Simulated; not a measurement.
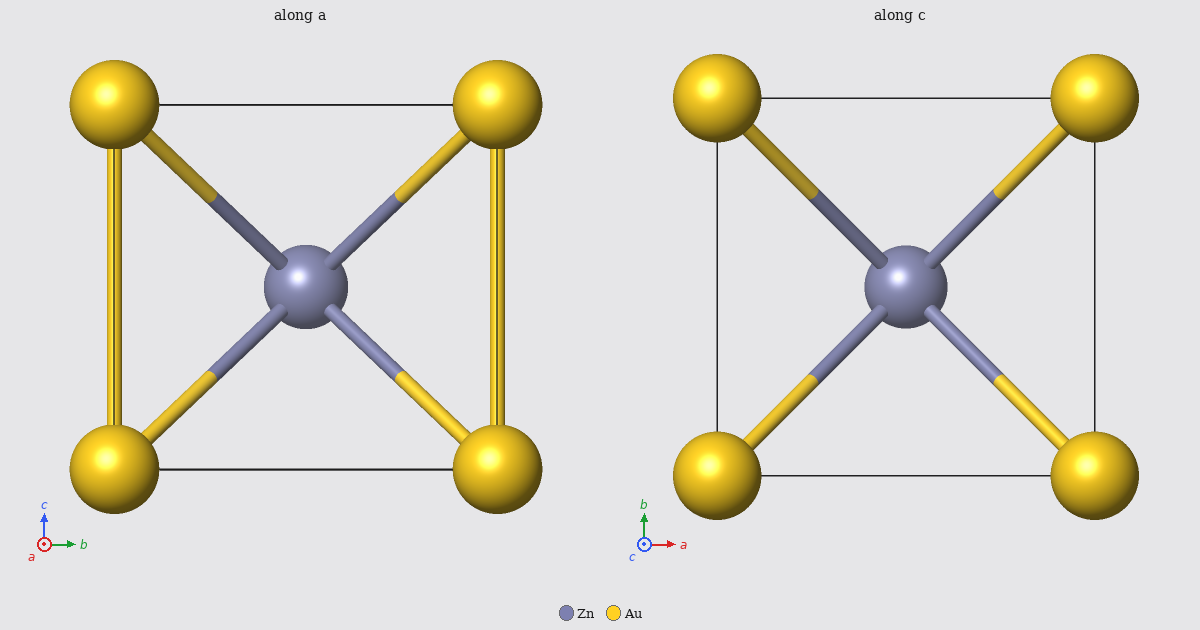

The crystal in a ball-and-stick representation, seen along the a axis and along the c axis. The lines enclose the conventional unit cell; boundary atoms appear with their images.

ZnAu, space group P4/mmm (No. 123), a = 3.23 Å, b = 3.23 Å, c = 3.07 Å, α = 90.00°, β = 90.00°, γ = 90.00°.

Run with an electronic-structure code, DFT PBEsol, scalar-relativistic, plane waves, PAW and these settings: an energy cutoff of 420 eV, a 16×16×16 k-point grid, Gaussian smearing of 0.15 eV, no spin polarisation.

### Does it come out as a metal, or with a gap?

No gap: in this calculation bands cross the Fermi level.

### Give the pressure and its sign.

The computed pressure is -5.3 GPa (stretched: it would shrink).

Origin of the cell: a structure as deposited in the Crystallography Open Database. The cell was then strained or its atoms displaced on purpose. It went into a calculation with the program.

At this level of theory the run's own cell isn't at rest (stretched, at -5 GPa), so its distances can differ from those at equilibrium, the more so the softer the solid.

The PBEsol single point behind this (2 atoms in its input) needed 16 s of wall time on one thread of Arm Neoverse V2, with a peak memory of 0.46 GiB. The command was `dft run input.yaml --threads 1 --pin off --max-ram 2560MiB --backend cpu --events-out ev --progress --plain --runs-dir out`. The host was shared, and the program was a development build.
